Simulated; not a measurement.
**ZrS2: a failed or faulty run and its cure**

System: ZrS2 (C2/m, 6 atoms in the cell).
Method of the first run: DFT, PBE, dispersion d3bj, plane waves, PAW, PAW set soft_1, no spin polarisation.

The structure derives from an entry of the Crystallography Open Database. Some settings of this run were made unusual or wrong on purpose. Text and figures count atoms from 1; the logs count them from 0 in places.

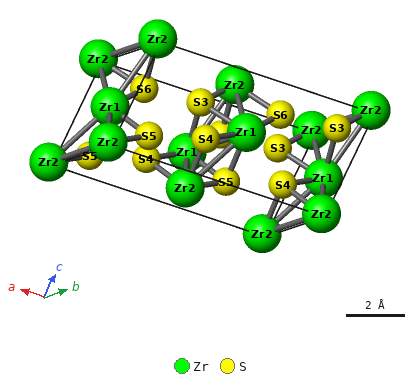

Figure 1. The input geometry (ball-and-stick view of the cell 2 times as large as that of the calculation, set on its symmetry axes, seen at an oblique angle; atoms are numbered from 1 in the order of the input). Near neighbours in the crystal (not all of them lie inside the picture): Zr has 6 S at 1.99 to 2.13 Å and 6 Zr at 2.90 to 2.96 Å; S has 3 Zr at 1.99 to 2.13 Å.

**Input file, the first run**
```yaml
crystal:
  lattice:
    - [-2.90861652, 0.0, 0.0]
    - [0.0, 5.03787159, 0.0]
    - [1.45430826, -2.51893579, -4.57750473]
  atoms:
    - { symbol: Zr, position: [0.5196550702, 0.5161636223, 0.0393101404] }
    - { symbol: Zr, position: [-0.0196550702, -0.0161636223, -0.0393101404] }
    - { symbol: S, position: [0.8772951013, 0.2281372838, 0.7545902027] }
    - { symbol: S, position: [0.3674728172, 0.6832973014, 0.7349456343] }
    - { symbol: S, position: [0.1325271828, 0.8167026986, 0.2650543657] }
    - { symbol: S, position: [0.6227048987, 0.2718627162, 0.2454097973] }
basis:
  ecutwfc: 420
kpoints:
  mp_grid: { grid: [8, 8, 8] }
hamiltonian:
  xc: pbe
  pseudopotentials: { kind: paw, paw: { folder: soft_1 } }
  dispersion: d3bj
scf:
  occupations: { method: gaussian, width: 0.05 }
  max_iter: 80
output:
  forces: true
  eigenvalues: true
  stress: true
```

Launched with:
```bash
dft run input.yaml --threads 2 --pin off --max-ram 4096MiB --backend cpu --events-out ev --progress --plain --runs-dir out
```

Hardware: 2 threads of Arm Neoverse N1, 98 GiB of memory available, shared host.

**Output, shortened to warnings, some set-up lines, iterations and results (the first run)**
```
Basis set: ecut = 420 eV, 1283 PW (Γ), exchange–correlation on 40×72×80 points (8 copies of the dense FFT grid, shifted against one another)
Symmetry: 4 space group operations
k-points: 150 of 512
Initial density: superposition of atomic densities (chi_scale 0.1, normalization cell, long waves kept (reshape's long-wave potential 0.00 eV rms))
[...]
SCF iter   1: F=—  HF=-11971.308611 eV  |F-HF|=—  |Δ(HF+E_count)|=         —  Δρ=1.40e-1  dr2=4.50e1  ethr=3.10e-3  ⟨swp⟩=8.5  Hψ=26385  notcnv=0  defer=1
SCF iter   2: F=—  HF=-11963.762605 eV  |F-HF|=—  |Δ(HF+E_count)|=    7.55e0  Δρ=7.24e-2  dr2=1.34e1  ethr=3.10e-3  ⟨swp⟩=4.7  Hψ=13063  notcnv=0  defer=216
SCF iter   3: F=—  HF=-11960.409606 eV  |F-HF|=—  |Δ(HF+E_count)|=    3.35e0  Δρ=1.74e-2  dr2=4.37e-1  ethr=3.10e-3  ⟨swp⟩=4.9  Hψ=11316  notcnv=0  defer=224
SCF iter   4: F=—  HF=-11960.325510 eV  |F-HF|=—  |Δ(HF+E_count)|=   8.41e-2  Δρ=5.96e-3  dr2=2.37e-2  ethr=9.10e-4  ⟨swp⟩=3.3  Hψ=7982  notcnv=0  defer=226
SCF iter   5: F=—  HF=-11960.325292 eV  |F-HF|=—  |Δ(HF+E_count)|=   2.17e-4  Δρ=1.07e-3  dr2=1.04e-3  ethr=4.94e-5  ⟨swp⟩=2.1  Hψ=6845  notcnv=0  defer=226
SCF iter   6: F=—  HF=-11960.325640 eV  |F-HF|=—  |Δ(HF+E_count)|=   3.47e-4  Δρ=2.35e-4  dr2=3.78e-5  ethr=2.17e-6  ⟨swp⟩=2.0  Hψ=6693  notcnv=0  defer=226
SCF iter   7: F=—  HF=-11960.325631 eV  |F-HF|=—  |Δ(HF+E_count)|=   8.12e-6  Δρ=4.90e-5  dr2=1.67e-6  ethr=7.87e-8  ⟨swp⟩=2.0  Hψ=6677  notcnv=0  defer=225
SCF iter   8: F=-11960.325632 eV  HF=-11960.325632 eV  |F-HF|=7.31e-9  |Δ(HF+E_count)|=   6.75e-7  Δρ=1.19e-5  dr2=7.14e-8  ethr=2.08e-10  ⟨swp⟩=15.4  Hψ=28731  notcnv=0
SCF 1 converged in 8 iterations: F = -11960.325632 eV  dr2 = 7.14e-8
SCF converged after 8 iterations
Free energy (F): -11960.325632 eV
Harris-Foulkes:  -11960.325632 eV  (|F-HF|=7.31e-9)
Internal energy: -11960.324693 eV  (E = F + TS)
E sigma→0 (E₀):  -11960.325162 eV
Entropy (-TS):   -0.000939 eV (-0.157 meV/atom)
Fermi energy:    19.763707 eV
--- Per-component energies (eV) ---
  E_band       = 217.601026
  E_kinetic    = 1202.057270
  E_local      = -1622.767707  (includes V_loc(G=0)·N_el)
  E_nonlocal   = 309.087448
  E_hartree    = 663.639979
  E_xc         = -709.938406
  E_vxc        = -756.430281  (∫ρ·V_xc dr)
  E_paw        = -8374.312038  (= ΣΔE_a)
  E_vpaw       = -241.626149  (= ΣTr[D̂ρ^β])
  E_aug_tail   = -0.000053  (compensation charges beyond the density's cutoff)
  E_ewald      = -3423.722751
  E_disp       = -4.368434  (pairwise vdW)
  E_smearing   = -0.000939  (= −TS)
  E_closure    = -0.000000  (closes the sum)
  Σ components = -11960.325632   (vs F -11960.325632, Δ=0.00e0)
--- Forces (eV/Å), atoms counted from 1 ---
  atom   1  Zr     0.00000000     1.41141980     1.82158942
  atom   2  Zr     0.00000000    -1.41141980    -1.82158942
  atom   3  S      0.00000000     3.81007471    16.35554949
  atom   4  S      0.00000000    -3.77744538    15.55889963
  atom   5  S      0.00000000     3.77744538   -15.55889963
  atom   6  S      0.00000000    -3.81007471   -16.35554949
  max |Σ_I F_I| component: 0.00e0 eV/Å
--- Stress (GPa, compression-positive) ---
      234.240212       0.000000       0.000000
        0.000000     244.979769      -3.669503
        0.000000      -3.669504     202.768417
  P = ⅓ Tr σ = 227.3295 GPa (2273.295 kbar)
```

Q: What went wrong, and how is the input to be mended?

A: A setting was made wrong on purpose: a lattice far too small (`crystal.lattice`). The atoms are squeezed together and the pressure is enormous. The program still converged, but the numbers can't be taken as results for the intended system.

A run of the same system that converges differs from this input as follows (lines with − go, lines with + come):
```diff
-    - [-2.90861652, 0.0, 0.0]
-    - [0.0, 5.03787159, 0.0]
-    - [1.45430826, -2.51893579, -4.57750473]
+    - [-3.6357706482, 0.0, 0.0]
+    - [0.0, 6.2973394873, 0.0]
+    - [1.8178853241, -3.1486697437, -5.7218809119]
-  max_iter: 80
```

**Output, shortened to warnings, some set-up lines, iterations and results (the second run)**
```
Basis set: ecut = 420 eV, 2531 PW (Γ), exchange–correlation on 50×90×96 points (8 copies of the dense FFT grid, shifted against one another)
Symmetry: 4 space group operations
k-points: 150 of 512
Initial density: superposition of atomic densities (chi_scale 0.1, normalization cell, long waves kept (reshape's long-wave potential 0.05 eV rms))
[...]
SCF iter   1: F=—  HF=-11989.674939 eV  |F-HF|=—  |Δ(HF+E_count)|=         —  Δρ=5.08e-2  dr2=1.15e1  ethr=3.10e-3  ⟨swp⟩=7.0  Hψ=23010  notcnv=0
SCF iter   2: F=—  HF=-11987.691352 eV  |F-HF|=—  |Δ(HF+E_count)|=    1.98e0  Δρ=2.28e-2  dr2=1.61e0  ethr=3.10e-3  ⟨swp⟩=3.1  Hψ=8994  notcnv=0  defer=215
SCF iter   3: F=—  HF=-11987.315403 eV  |F-HF|=—  |Δ(HF+E_count)|=   3.76e-1  Δρ=9.36e-3  dr2=2.71e-1  ethr=3.10e-3  ⟨swp⟩=2.0  Hψ=6769  notcnv=0  defer=215
SCF iter   4: F=—  HF=-11987.278041 eV  |F-HF|=—  |Δ(HF+E_count)|=   3.74e-2  Δρ=3.26e-3  dr2=1.79e-2  ethr=5.65e-4  ⟨swp⟩=2.3  Hψ=6818  notcnv=0  defer=215
SCF iter   5: F=—  HF=-11987.283975 eV  |F-HF|=—  |Δ(HF+E_count)|=   5.93e-3  Δρ=6.53e-4  dr2=1.08e-3  ethr=3.73e-5  ⟨swp⟩=2.0  Hψ=6127  notcnv=0  defer=65
SCF iter   6: F=—  HF=-11987.285173 eV  |F-HF|=—  |Δ(HF+E_count)|=   1.20e-3  Δρ=1.65e-4  dr2=3.88e-5  ethr=2.25e-6  ⟨swp⟩=2.0  Hψ=6741  notcnv=0  defer=65
SCF iter   7: F=—  HF=-11987.285232 eV  |F-HF|=—  |Δ(HF+E_count)|=   5.91e-5  Δρ=3.73e-5  dr2=2.50e-6  ethr=8.08e-8  ⟨swp⟩=2.1  Hψ=6861  notcnv=0  defer=65
SCF iter   8: F=—  HF=-11987.285237 eV  |F-HF|=—  |Δ(HF+E_count)|=   4.75e-6  Δρ=1.30e-5  dr2=3.05e-7  ethr=5.21e-9  ⟨swp⟩=2.0  Hψ=6682  notcnv=0  defer=65
SCF iter   9: F=-11987.285237 eV  HF=-11987.285237 eV  |F-HF|=5.12e-9  |Δ(HF+E_count)|=   2.97e-7  Δρ=4.35e-6  dr2=3.95e-8  ethr=2.08e-10  ⟨swp⟩=9.7  Hψ=22183  notcnv=0
SCF 1 converged in 9 iterations: F = -11987.285237 eV  dr2 = 3.95e-8
SCF converged after 9 iterations
Free energy (F): -11987.285237 eV
Harris-Foulkes:  -11987.285237 eV  (|F-HF|=5.12e-9)
Internal energy: -11987.285237 eV  (E = F + TS)
E sigma→0 (E₀):  -11987.285237 eV
Fermi energy:    8.125008 eV
--- Per-component energies (eV) ---
  E_band       = -303.787702
  E_kinetic    = 1055.021189
  E_local      = -2396.185919  (includes V_loc(G=0)·N_el)
  E_nonlocal   = 283.693913
  E_hartree    = 839.265546
  E_xc         = -667.047040
  E_vxc        = -698.859128  (∫ρ·V_xc dr)
  E_paw        = -8360.874333  (= ΣΔE_a)
  E_vpaw       = -225.988831  (= ΣTr[D̂ρ^β])
  E_aug_tail   = -0.000048  (compensation charges beyond the density's cutoff)
  E_ewald      = -2738.978202
  E_disp       = -2.180344  (pairwise vdW)
  E_smearing   = -0.000000  (= −TS)
  E_closure    = 0.000000  (closes the sum)
  Σ components = -11987.285237   (vs F -11987.285237, Δ=0.00e0)
--- Forces (eV/Å), atoms counted from 1 ---
  atom   1  Zr    -0.00000000     0.03821824     0.40266327
  atom   2  Zr     0.00000000    -0.03821824    -0.40266327
  atom   3  S      0.00000000    -0.08200934    -0.10834527
  atom   4  S      0.00000000     0.08362075    -0.13696893
  atom   5  S     -0.00000000    -0.08362075     0.13696893
  atom   6  S     -0.00000000     0.08200934     0.10834527
  max |Σ_I F_I| component: 0.00e0 eV/Å
--- Stress (GPa, compression-positive) ---
       -0.375872      -0.000000      -0.000000
       -0.000000      -0.106215      -0.044021
       -0.000000      -0.044021      -0.771143
  P = ⅓ Tr σ = -0.4177 GPa (-4.177 kbar)
```

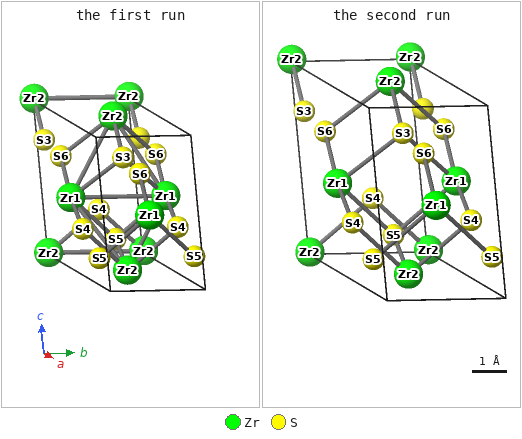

Figure 2. The two input geometries at one scale (ball-and-stick view of the cell 2 times as large as that of the calculation, set on its symmetry axes, seen slightly off an axis). The atoms keep their places relative to the cell (all moves are under 0.005 Å). The volume changes by +95.3 %, with a 10.450 → 13.062 Å (+25.0 %), b 2.909 → 3.636 Å (+25.0 %), c 5.038 → 6.297 Å (+25.0 %). Among the contacts that change: Zr1–Zr2 2.961 → 3.701 Å, Zr1–Zr1 2.909 → 3.636 Å, Zr1–S4 2.128 → 2.660 Å, Zr1–S3 2.086 → 2.608 Å.

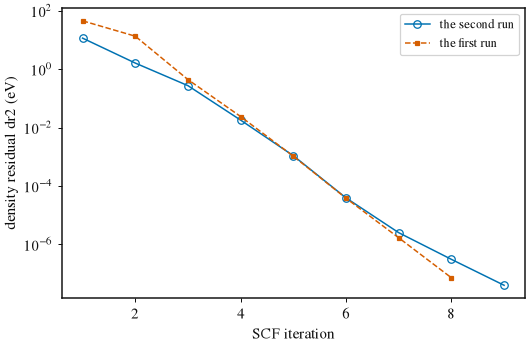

Figure 3. Convergence of the two runs: density residual dr2 against the SCF iteration. The second run takes 9 iterations in all, and the first run takes 8.

**The two runs side by side**

| quantity | the first run | the second run |
| --- | --- | --- |
| outcome | converged | converged |
| free energy per atom (eV) | −1993.3876 | −1997.8809 |
| gap on the mesh (eV) | 0.00 | 0.88 |
| pressure (GPa) | 227.33 | −0.42 |
| volume per atom (Å³) | 11.18 | 21.83 |
| largest force (eV/Å) | 16.793 | 0.404 |
| SCF iterations | 8 | 9 |
| irreducible k-points | 150 | 150 |
| plane waves at Γ | 1283 | 2531 |
| wall time (shared host) | 19 s | 35 s |

With the same functional and potentials, the second run lies 4493.3 meV per atom lower. A gap of 0.88 eV opens on the mesh, where the first run has none. The pressure goes from 227.33 to −0.42 GPa. The largest force goes from 16.793 to 0.404 eV/Å. The volume per atom goes from 11.18 to 21.83 Å³. The SCF takes 9 iterations against 8. The plane waves at Γ go from 1283 to 2531. On the same kind of shared host the second run took about 1.9 times as long.
